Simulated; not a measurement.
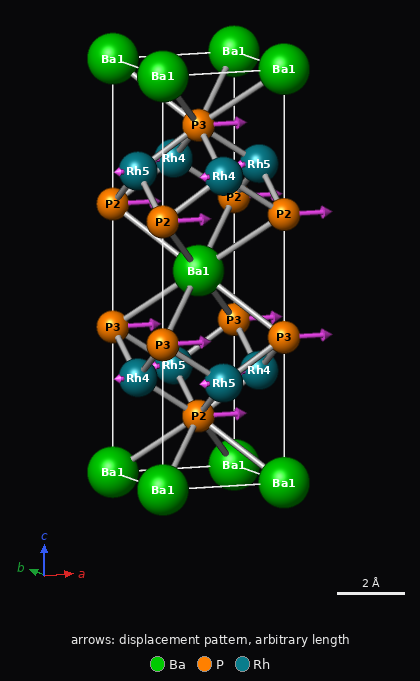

Lattice vibrations of a crystal of BaP₂Rh₂, space group I4/mmm (No. 139), at the zone centre. The optical levels lie at 81 (×2), 112, 158, 200 (×2), 305, 315 (×2), 319 (×2), 377 cm⁻¹. One mode is drawn. The pink arrows are the displacements of the atoms (eigenvector over the root of the mass), of arbitrary overall length and sign. A ball-and-stick model of the conventional cell (2 times the calculation's cell), seen slightly off an axis. Lengths and directions refer to the drawn axes.

Theory: DFT PBEsol, scalar-relativistic, plane waves, PAW. Settings: plane-wave cutoff 420 eV; k-point mesh 12 × 12 × 12; occupations fermi dirac; smearing width 0.15 eV; no spin polarisation.

The frequencies depend somewhat on the k-mesh and the smearing.

### Which of these frequencies is the drawn mode's?

The level at 315 cm⁻¹. This is the E_u mode (doubly degenerate; one member of the set is drawn), optical level 6 of 8, counted from below, infrared-active by symmetry. The Ba atoms hardly move; the P sublattice moves against the Rh sublattice, along a; it stretches the shortest P–Rh bonds (2.34 Å); the kinetic energy is shared as P 80 %, Rh 20 %. The crystal is a metal, so free carriers screen the infrared response.

The PBEsol phonon run behind this took 7.4 min of wall time on 2 threads of Intel Xeon Platinum 8488C (Sapphire Rapids), with a peak memory of 3.2 GiB. Launch command: `dft run input.yaml --threads 2 --pin off --max-ram 7168MiB --backend cpu --events-out ev --progress --plain --runs-dir out`. The host was shared with other jobs. The program was a development build.
